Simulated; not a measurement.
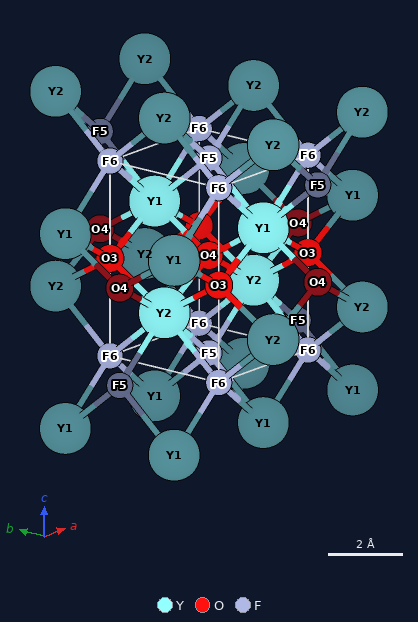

Figure 1. The structure as given in the input (ball-and-stick view of the cell of the calculation, seen at an oblique angle; neighbours outside the cell are drawn fainter; atoms are numbered from 1 in the order of the input).

## Run report: YOF, geometry relaxation

- system: YOF (P4/nmm, 6 atoms in the cell)
- method: DFT PBEsol, scalar-relativistic, plane waves, PAW, no spin polarisation

The structure derives from a Materials Project entry. It belongs to a series of runs on one base structure; here: strain along c alone, the other axes held, atoms relaxed: +2.0 %. Figures and captions count atoms from 1; the log counts them from 0 in places.

Output:
```
Warning: output.stress: scf.convergence.dr2_threshold = 6.4e-8 eV (the default of a walk held to its f_tol) is looser than the 6e-10 eV advised for a printed stress (1e-10 eV for each atom of the cell: 6). What an SCF threshold leaves in a stress goes as its square root, and in the free energy as the threshold itself, and one threshold admits the most on a small cell: of the crystals measured, under no hybrid functional and no lock of the moments, on runs that ended without the residual-converged pass, on stresses that held no estimate of that error, the worst erred by over 100 MPa in a component at 1e-7 eV an atom and by under 5 at 1e-10. Every solve of this run answers to scf.convergence.dr2_threshold, and the tensor of one is reported: a single SCF on the reported geometry and on this run's grids (its basis.xc_grid and basis.ecutrho_ratio typed), with scf.convergence.dr2_threshold at 6e-10 eV or tighter, prints it and tightens no other solve. Else set scf.convergence.dr2_threshold to 6e-10 eV or tighter. The threshold is an SCF's pass mark: one that does not reach it within its budget of iterations ends unconverged, or closes short of it on a stop that the run arms, and scf.convergence.dr2_threshold's page says what that costs each kind of run
Engine: dft, x86_64-unknown-linux-gnu
Pseudopotentials: kind: paw
Pseudopotential: Y, paw, valence charge 11, recommended cutoff 420 eV (normal), Y.paw
Pseudopotential: O, paw, valence charge 6, recommended cutoff 420 eV (normal), O.paw
Pseudopotential: F, paw, valence charge 7, recommended cutoff 420 eV (normal), F.paw
Functional definition: PBEsol
  exchange = pbesol_x
  correlation = pbesol_c
Crystal: 6 atoms, lattice volume = 80.309 Å³
Basis set: ecut = 420 eV, 1579 PW (Γ), exchange–correlation on 54×54×80 points (8 copies of the dense FFT grid, shifted against one another)
Bands: 30, of which v1, the nominal top of the filled ones, is band 24 counted from 1 (23 counted from 0)
Symmetry: 16 space group operations
Space group: P4/nmm (ITA 129), of the structure as read, at distance tolerance 4.3e-5 Å
k-points: 30 of 144
Non-local potential: Y, projectors of the file, l = 0: 3, l = 1: 2, l = 2: 2, l = 3: 1
Non-local potential: O, projectors of the file, l = 0: 2, l = 1: 2, l = 2: 1
Non-local potential: F, projectors of the file, l = 0: 2, l = 1: 2, l = 2: 1
PAW form: soft (Blöchl's): semilocal exchange-correlation on the pseudo side does not see the compensation charge
PAW frozen core: Y, regenerated for the run's functional, and the local potential with it (the file was generated under x = pbe(κ = 0.804, μ = 0.2195149727645171), c = pbe(β = 0.06672455060314922))
PAW frozen core: O, regenerated for the run's functional, and the local potential with it (the file was generated under x = pbe(κ = 0.804, μ = 0.2195149727645171), c = pbe(β = 0.06672455060314922))
PAW frozen core: F, regenerated for the run's functional, and the local potential with it (the file was generated under x = pbe(κ = 0.804, μ = 0.2195149727645171), c = pbe(β = 0.06672455060314922))
PAW one-centre angular grid: Y, 590 points (default); XC on 64 Gauss nodes
PAW one-centre angular grid: O, 110 points (default); XC on 64 Gauss nodes
PAW one-centre angular grid: F, 110 points (default); XC on 64 Gauss nodes
Initial density: superposition of atomic densities (neutral atoms: chi_scale 0, normalization atom), corrected by the library's trained network
Initial wavefunctions: pseudopotential atomic-orbital guess
Functional: x = pbesol(κ = 0.804, μ = 0.12345679012345678), c = pbesol(β = 0.046)
SCF iter   1: F=—  HF=-10325.602298 eV  |F-HF|=—  |Δ(HF+E_count)|=         —  Δρ=1.61e-2  dr2=1.58e-1  ethr=1.77e-3  ⟨swp⟩=5.6  Hψ=3762  notcnv=0
preconditioner: auto → Resta (q_TF=auto, 2.504 Å⁻¹)  ε∞=3.7  [insulator: Δε(μ)=4.813 eV  Ē_g=16.717 eV  σ=0.020 eV  W_gap=1.00  n_scr=20 (ndim 8)  ℏωp=27.5 eV  f_vac=0.065  D(μ)=0.00/eV (n_scr^D=0)  ε∞_Penn≈3.7]
SCF iter   2: F=—  HF=-10325.563069 eV  |F-HF|=—  |Δ(HF+E_count)|=   3.92e-2  Δρ=3.90e-3  dr2=6.11e-3  ethr=3.28e-4  ⟨swp⟩=2.0  Hψ=1655  notcnv=0  defer=46
SCF iter   3: F=—  HF=-10325.562007 eV  |F-HF|=—  |Δ(HF+E_count)|=   1.06e-3  Δρ=1.21e-3  dr2=5.73e-4  ethr=1.27e-5  ⟨swp⟩=2.0  Hψ=1386  notcnv=0  defer=50
SCF iter   4: F=—  HF=-10325.562215 eV  |F-HF|=—  |Δ(HF+E_count)|=   2.08e-4  Δρ=5.45e-4  dr2=1.71e-4  ethr=1.19e-6  ⟨swp⟩=2.0  Hψ=1262  notcnv=0  defer=50
SCF iter   5: F=—  HF=-10325.562202 eV  |F-HF|=—  |Δ(HF+E_count)|=   1.32e-5  Δρ=8.66e-5  dr2=5.74e-6  ethr=3.55e-7  ⟨swp⟩=2.0  Hψ=1265  notcnv=0  defer=50
SCF iter   6: F=-10325.562211 eV  HF=-10325.562210 eV  |F-HF|=2.75e-7  |Δ(HF+E_count)|=   8.42e-6  Δρ=2.92e-5  dr2=5.68e-7  ethr=3.33e-9  ⟨swp⟩=13.3  Hψ=6849  notcnv=0
SCF 1 converged in 6 iterations: F = -10325.562211 eV  dr2 = 5.68e-7
  greatest PAW one-centre occupation: 0.993 electrons in one spin orbital (limit 2), on the Y atom at site 1 (counted from 0), in its partial waves of l = 0
relax step   1: F+E_penalty+E_count = -10325.56221050 eV  Δ(F+E_penalty+E_count) = +0.000e0 eV  max|allowed force component| = 8.699e-2 eV/Å  Δτ_max = 0.0000 Å  (6 SCF iters, dr2 threshold 1.60e-6 eV, accepted)
Initial density: handed on by an earlier stage of this run
Initial wavefunctions: those handed on with the density
iter 1 solved again at ethr=8.59e-7 eV; its pass at ethr=3.10e-3 eV (dr2=4.12e-4 eV) is discarded
SCF iter   1: F=—  HF=-10325.562456 eV  |F-HF|=—  |Δ(HF+E_count)|=         —  Δρ=7.92e-4  dr2=4.05e-4  ethr=8.59e-7  ⟨swp⟩=1.5  Hψ=2566  notcnv=0  defer=50
preconditioner: auto → Resta (q_TF=auto, 2.504 Å⁻¹)  ε∞=3.7  [insulator: Δε(μ)=5.031 eV  Ē_g=16.836 eV  σ=0.020 eV  W_gap=1.00  n_scr=20 (ndim 8)  ℏωp=27.5 eV  f_vac=0.063  D(μ)=0.00/eV (n_scr^D=0)  ε∞_Penn≈3.7]
SCF iter   2: F=—  HF=-10325.562331 eV  |F-HF|=—  |Δ(HF+E_count)|=   1.24e-4  Δρ=3.28e-4  dr2=5.48e-5  ethr=8.44e-7  ⟨swp⟩=2.0  Hψ=1284  notcnv=0  defer=50
SCF iter   3: F=—  HF=-10325.562322 eV  |F-HF|=—  |Δ(HF+E_count)|=   9.13e-6  Δρ=1.53e-4  dr2=1.26e-5  ethr=1.14e-7  ⟨swp⟩=2.0  Hψ=1412  notcnv=0  defer=50
SCF iter   4: F=—  HF=-10325.562322 eV  |F-HF|=—  |Δ(HF+E_count)|=   2.91e-7  Δρ=3.42e-5  dr2=8.66e-7  ethr=2.62e-8  ⟨swp⟩=2.0  Hψ=1397  notcnv=0  defer=50
SCF iter   5: F=-10325.562323 eV  HF=-10325.562323 eV  |F-HF|=3.28e-8  |Δ(HF+E_count)|=   6.53e-7  Δρ=1.56e-5  dr2=1.36e-7  ethr=9.85e-10  ⟨swp⟩=12.0  Hψ=6366  notcnv=0
SCF 2 converged in 5 iterations: F = -10325.562323 eV  dr2 = 1.36e-7
relax step   2: F+E_penalty+E_count = -10325.56232310 eV  Δ(F+E_penalty+E_count) = -1.126e-4 eV  max|allowed force component| = 6.761e-2 eV/Å  Δτ_max = 0.0058 Å  (5 SCF iters, dr2 threshold 4.73e-7 eV, accepted)
SCF iter   1: F=—  HF=-10325.562548 eV  |F-HF|=—  |Δ(HF+E_count)|=         —  Δρ=3.43e-4  dr2=7.59e-5  ethr=1.61e-6  ⟨swp⟩=2.0  Hψ=1886  notcnv=0  defer=47
preconditioner: auto → Resta (q_TF=auto, 2.504 Å⁻¹)  ε∞=3.7  [insulator: Δε(μ)=4.997 eV  Ē_g=16.831 eV  σ=0.020 eV  W_gap=1.00  n_scr=20 (ndim 8)  ℏωp=27.5 eV  f_vac=0.064  D(μ)=0.00/eV (n_scr^D=0)  ε∞_Penn≈3.7]
SCF iter   2: F=—  HF=-10325.562497 eV  |F-HF|=—  |Δ(HF+E_count)|=   5.09e-5  Δρ=1.42e-4  dr2=1.02e-5  ethr=1.58e-7  ⟨swp⟩=2.1  Hψ=1350  notcnv=0  defer=47
SCF iter   3: F=—  HF=-10325.562495 eV  |F-HF|=—  |Δ(HF+E_count)|=   1.92e-6  Δρ=6.54e-5  dr2=2.24e-6  ethr=2.12e-8  ⟨swp⟩=2.0  Hψ=1423  notcnv=0  defer=47
SCF iter   4: F=-10325.562495 eV  HF=-10325.562495 eV  |F-HF|=6.31e-8  |Δ(HF+E_count)|=   6.53e-8  Δρ=1.45e-5  dr2=1.36e-7  ethr=5.95e-10  ⟨swp⟩=9.2  Hψ=6344  notcnv=0
SCF 3 converged in 4 iterations: F = -10325.562495 eV  dr2 = 1.36e-7
relax step   3: F+E_penalty+E_count = -10325.56249493 eV  Δ(F+E_penalty+E_count) = -1.718e-4 eV  max|allowed force component| = 1.773e-4 eV/Å  Δτ_max = 0.0025 Å  (4 SCF iters, dr2 threshold 2.86e-7 eV, accepted)
iter 1 solved again at ethr=2.87e-10 eV; its pass at ethr=3.10e-3 eV (dr2=1.38e-7 eV) is discarded
SCF iter   1: F=—  HF=-10325.562529 eV  |F-HF|=—  |Δ(HF+E_count)|=         —  Δρ=1.45e-5  dr2=1.38e-7  ethr=2.87e-10  ⟨swp⟩=1.0  Hψ=2520  notcnv=0
preconditioner: auto → Resta (q_TF=auto, 2.504 Å⁻¹)  ε∞=3.7  [insulator: Δε(μ)=5.002 eV  Ē_g=16.833 eV  σ=0.020 eV  W_gap=1.00  n_scr=20 (ndim 8)  ℏωp=27.5 eV  f_vac=0.063  D(μ)=0.00/eV (n_scr^D=0)  ε∞_Penn≈3.7]
SCF iter   2: F=-10325.562495 eV  HF=-10325.562495 eV  |F-HF|=3.72e-8  |Δ(HF+E_count)|=   3.37e-5  Δρ=8.89e-6  dr2=5.85e-8  ethr=1.33e-10  ⟨swp⟩=5.7  Hψ=5064  notcnv=0
SCF 4 converged in 2 iterations: F = -10325.562495 eV  dr2 = 5.85e-8
relax step   4: F+E_penalty+E_count = -10325.56249495 eV  Δ(F+E_penalty+E_count) = -1.969e-8 eV  max|allowed force component| = 5.630e-5 eV/Å  Δτ_max = 0.0000 Å  (2 SCF iters, accepted)
```

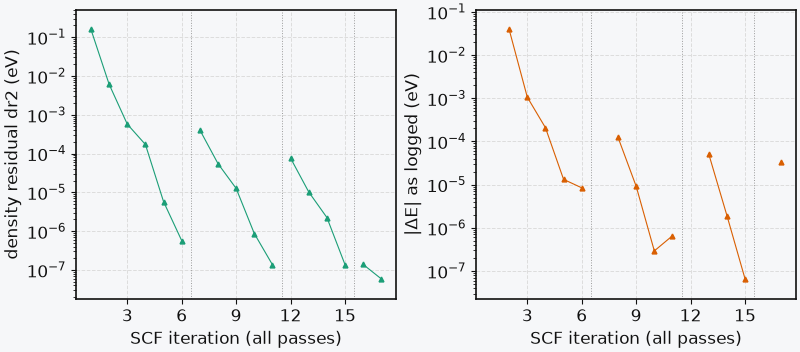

Figure 2. Convergence of the self-consistent field: density residual dr2 and size of the energy change against the SCF iteration. The dotted lines part the SCF passes of the relaxation: geometry steps, rejected trials and re-solves on a re-selected basis. The passes take 6, 5, 4 and 2 iterations.

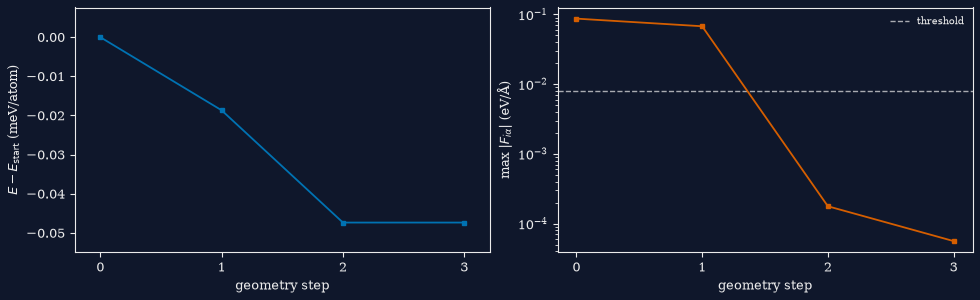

Figure 3. Progress of the relaxation, step by step (the first geometry is step 0 here and step 1 in the log). After 3 geometry steps the energy has fallen by next to nothing (0.0 meV per atom). Largest force component: 0.087 eV/Å at the start, under 0.0001 eV/Å at the end. The atoms keep their places (all moves are under 0.005 Å). The cell stays as it was. The space group stays P4/nmm (No. 129). (Atoms are counted from 1 in the order of the input.)

```
SCF converged after 2 iterations
Free energy (F): -10325.562495 eV
Harris-Foulkes:  -10325.562495 eV  (|F-HF|=3.72e-8)
Internal energy: -10325.562495 eV  (E = F + TS)
E sigma→0 (E₀):  -10325.562495 eV
Fermi energy:    10.565664 eV
--- Per-component energies (eV) ---
  E_band       = -222.224106
  E_kinetic    = 1376.848334
  E_local      = -2791.423035  (includes V_loc(G=0)·N_el)
  E_nonlocal   = 346.194079
  E_hartree    = 975.376243
  E_xc         = -651.130367
  E_vxc        = -792.427883  (∫ρ·V_xc dr)
  E_paw        = -6238.834746  (= ΣΔE_a)
  E_vpaw       = -312.176251  (= ΣTr[D̂ρ^β])
  E_aug_tail   = 0.008961  (compensation charges beyond the density's cutoff)
  E_ewald      = -3343.054971
  E_core_change = 0.453007  (= ΣΔE_core)
  E_smearing   = -0.000000  (= −TS)
  E_closure    = 0.000000  (closes the sum)
  Σ components = -10325.562495   (vs F -10325.562495, Δ=0.00e0)
--- Forces (eV/Å), atoms counted from 1 ---
  atom   1  Y      0.00000000     0.00000000    -0.00005630
  atom   2  Y     -0.00000000     0.00000000     0.00005630
  atom   3  O      0.00000000     0.00000000    -0.00000000
  atom   4  O     -0.00000000     0.00000000     0.00000000
  atom   5  F      0.00000000     0.00000000     0.00000000
  atom   6  F     -0.00000000     0.00000000    -0.00000000
  max |Σ_I F_I| component: 5.55e-17 eV/Å
--- Stress (GPa, compression-positive) ---
       -1.193716       0.000000       0.000000
        0.000000      -1.193716       0.000000
        0.000000       0.000000      -4.818334
  P = ⅓ Tr σ = -2.4019 GPa (-24.019 kbar)
--- Band table (eV; the first three rows and the last of 30) ---
  k-point 0: bands = ["-31.6918", "-31.6057", "-14.5788", "-13.5819", "-12.1024", "-11.8067", "-11.8067", "-11.6023", "-11.5635", "-11.5635", "-7.2661", "-6.9602", "3.1573", "3.4317", "3.4317", "3.7112", "5.3192", "5.3192", "5.6360", "5.6360", "6.4485", "7.0020", "7.8528", "7.8528", "13.0665", "13.7586", "13.8618", "14.1142", "15.4297", "15.5390"]
  k-point 1: bands = ["-31.6865", "-31.6111", "-14.5556", "-13.5803", "-12.3420", "-11.7922", "-11.7922", "-11.5786", "-11.5786", "-11.3475", "-7.2781", "-7.0179", "3.4672", "3.4748", "3.4748", "3.9881", "5.0845", "5.0845", "5.8002", "5.8002", "5.9546", "6.5602", "7.9109", "7.9109", "13.4316", "13.8328", "13.9635", "14.4713", "15.3646", "15.9202"]
  k-point 2: bands = ["-31.6802", "-31.6174", "-14.5312", "-13.5788", "-12.5000", "-11.7754", "-11.7754", "-11.5962", "-11.5962", "-11.1742", "-7.2901", "-7.0768", "3.5233", "3.5233", "3.9430", "4.3821", "4.9160", "4.9160", "5.3109", "5.8927", "5.8927", "6.0121", "7.9667", "7.9667", "13.6602", "14.0935", "14.2881", "15.0377", "15.1647", "15.8494"]
  k-point 29: bands = ["-31.6138", "-31.6138", "-14.1955", "-14.1955", "-12.6681", "-12.6681", "-11.8095", "-11.8095", "-11.3386", "-11.3386", "-6.4110", "-6.4110", "3.1948", "3.1948", "4.3095", "4.3095", "5.1088", "5.1088", "5.5143", "5.5143", "7.2608", "7.2608", "7.7728", "7.7728", "13.5696", "13.5696", "14.8992", "14.8992", "15.1209", "15.1209"]
--- Relaxed structure (4 steps of the walk, 4 accepted, 0 SCFs on fresh bases) ---
  F+E_penalty+E_count = -10325.56249495 eV   max|allowed force component| = 5.630e-5 eV/Å
  atoms:
    - { symbol: Y, position: [0.49999999999999994, -2.5137279487267146e-35, 0.7101701072305409] }
    - { symbol: Y, position: [4.606307759446857e-37, 0.49999999999999994, 0.289829892769459] }
    - { symbol: O, position: [-1.329906854548872e-34, -2.75062377635541e-35, 0.5] }
    - { symbol: O, position: [0.49999999999999994, 0.49999999999999994, 0.5] }
    - { symbol: F, position: [0.49999999999999994, 0.49999999999999994, -6.530204926337595e-36] }
    - { symbol: F, position: [1.489153494232606e-34, 5.382799638896472e-35, -1.0883674877229324e-35] }
```

Trajectory as extended XYZ (Å, eV, eV/Å), 4 frames, from step=1 to step=4:
```
6
Lattice="3.8109 0.0000 0.0000 0.0000 3.8109 0.0000 0.0000 0.0000 5.5299" Properties=species:S:1:pos:R:3:forces:R:3 step=1 energy=-10325.56221
Y     1.9054    0.0000    3.9304    0.0000   0.0000  -0.0870
Y     0.0000    1.9054    1.5994    0.0000   0.0000   0.0870
O     0.0000    0.0000    2.7649    0.0000   0.0000   0.0000
O     1.9054    1.9054    2.7649    0.0000   0.0000   0.0000
F     1.9054    1.9054    0.0000    0.0000   0.0000   0.0000
F     0.0000    0.0000    0.0000    0.0000   0.0000   0.0000
6
Lattice="3.8109 0.0000 0.0000 0.0000 3.8109 0.0000 0.0000 0.0000 5.5299" Properties=species:S:1:pos:R:3:forces:R:3 step=2 energy=-10325.56232
Y     1.9054    0.0000    3.9246    0.0000   0.0000   0.0676
Y     0.0000    1.9054    1.6053    0.0000   0.0000  -0.0676
O     0.0000    0.0000    2.7649    0.0000   0.0000   0.0000
O     1.9054    1.9054    2.7649    0.0000   0.0000   0.0000
F     1.9054    1.9054    0.0000    0.0000   0.0000   0.0000
F     0.0000    0.0000    0.0000    0.0000   0.0000   0.0000
6
Lattice="3.8109 0.0000 0.0000 0.0000 3.8109 0.0000 0.0000 0.0000 5.5299" Properties=species:S:1:pos:R:3:forces:R:3 step=3 energy=-10325.56250
Y     1.9054    0.0000    3.9271    0.0000   0.0000  -0.0002
Y     0.0000    1.9054    1.6027    0.0000   0.0000   0.0002
O     0.0000    0.0000    2.7649    0.0000   0.0000   0.0000
O     1.9054    1.9054    2.7649    0.0000   0.0000   0.0000
F     1.9054    1.9054    0.0000    0.0000   0.0000   0.0000
F     0.0000    0.0000    0.0000    0.0000   0.0000   0.0000
6
Lattice="3.8109 0.0000 0.0000 0.0000 3.8109 0.0000 0.0000 0.0000 5.5299" Properties=species:S:1:pos:R:3:forces:R:3 step=4 energy=-10325.56250
Y     1.9054    0.0000    3.9271    0.0000   0.0000  -0.0001
Y     0.0000    1.9054    1.6027    0.0000   0.0000   0.0001
O     0.0000    0.0000    2.7649    0.0000   0.0000   0.0000
O     1.9054    1.9054    2.7649    0.0000   0.0000   0.0000
F     1.9054    1.9054    0.0000    0.0000   0.0000   0.0000
F     0.0000    0.0000    0.0000    0.0000   0.0000   0.0000
```

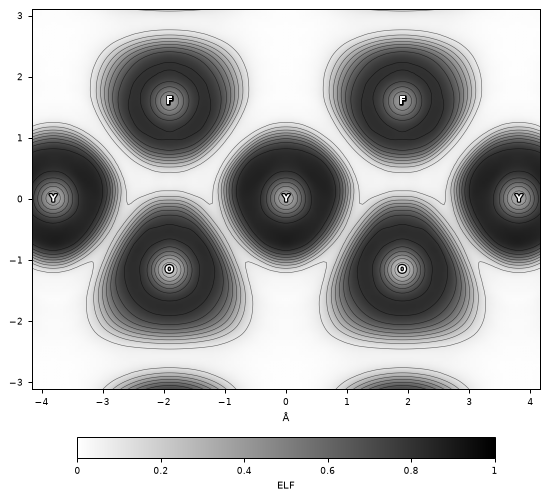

Figure 4. Electron localisation function on the (010) plane of the conventional cell. Y–O (2.23 Å): the ELF peaks at about 0.85 in the valence shell of O, 0.6 Å from its nucleus, and drops to about 0.15 between the two atoms. Y–F (2.49 Å): the ELF is about 0.05 at the midpoint (two separate closed shells). The strong features right at Y lie inside the PAW spheres (semicore, d or f shells) and say nothing about bonding. In a PAW calculation such maps are meaningful between the atoms, not at the nuclei.

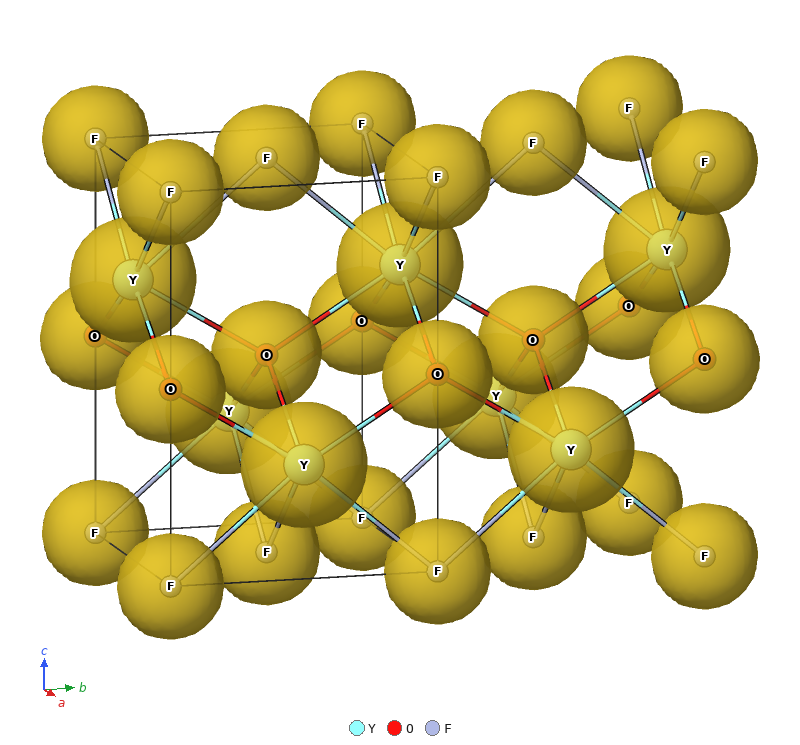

Figure 5. Isosurface of the valence charge density (pseudo) at 1 e/Å³ (yellow), seen slightly off an axis. Sticks mark near contacts. The outline is the cell set on symmetry axes. At this value the density breaks into separate islands; it holds about 70 % of the electrons treated as valence (semicore included). It is pinched off along the Y–O (2.23 Å) and Y–F (2.49 Å) contacts. On the grid the lowest density along these lines, outside the cores, is 0.48 e/Å³ (Y–O, 2.23 Å) and 0.22 e/Å³ (Y–F, 2.49 Å).

The run was set up as follows.

The input:
```yaml
crystal:
  lattice:
    - [3.8108719367, 0.0, 0.0]
    - [0.0, 3.8108719367, 0.0]
    - [0.0, 0.0, 5.5298703279]
  atoms:
    - { symbol: "Y", position: [0.5, 0.0, 0.7107629252] }
    - { symbol: "Y", position: [0.0, 0.5, 0.2892370748] }
    - { symbol: O, position: [0.0, 0.0, 0.5] }
    - { symbol: O, position: [0.5, 0.5, 0.5] }
    - { symbol: F, position: [0.5, 0.5, 0.0] }
    - { symbol: F, position: [0.0, 0.0, 0.0] }
basis:
  ecutwfc: 420
kpoints:
  mp_grid: { grid: [6, 6, 4] }
hamiltonian:
  xc: pbesol
scf:
  occupations: { method: gaussian, width: 0.02 }
output:
  forces: true
  stress: true
  eigenvalues: true
  write_density: true
  write_potential: true
  elf: true
  volumetric_format: npy
relax:
  adjacent_minimum: "off"
  f_tol: 0.008
  max_steps: 40
```

Run as:
```bash
dft run input.yaml --threads 1 --pin off --max-ram 2560MiB --backend cpu --events-out ev --progress --plain --runs-dir out
```

Summary:

| quantity | value |
| --- | --- |
| outcome | converged |
| space group (tolerance 0.01 Å) | P4/nmm (129) |
| electrons treated | 48 |
| free energy | −10325.5625 eV |
| Fermi energy | 10.566 eV |
| gap on the k-point mesh | 5.00 eV |
| pressure | −2.40 GPa |
| final volume | 80.31 Å³ |
| largest force (length of the vector) at the end | under 0.001 eV/Å |
| final cell | a = 3.811 Å, b = 3.811 Å, c = 5.530 Å, α = 90.00°, β = 90.00°, γ = 90.00° |
| hardware | 1 thread of Intel Xeon @ 2.70GHz, 189 GiB of memory available, shared host |
| wall time | 14 s |
| peak memory | 0.4 GiB |

Remarks:

Warnings of the run: the SCF threshold is looser than advised for the printed stress.
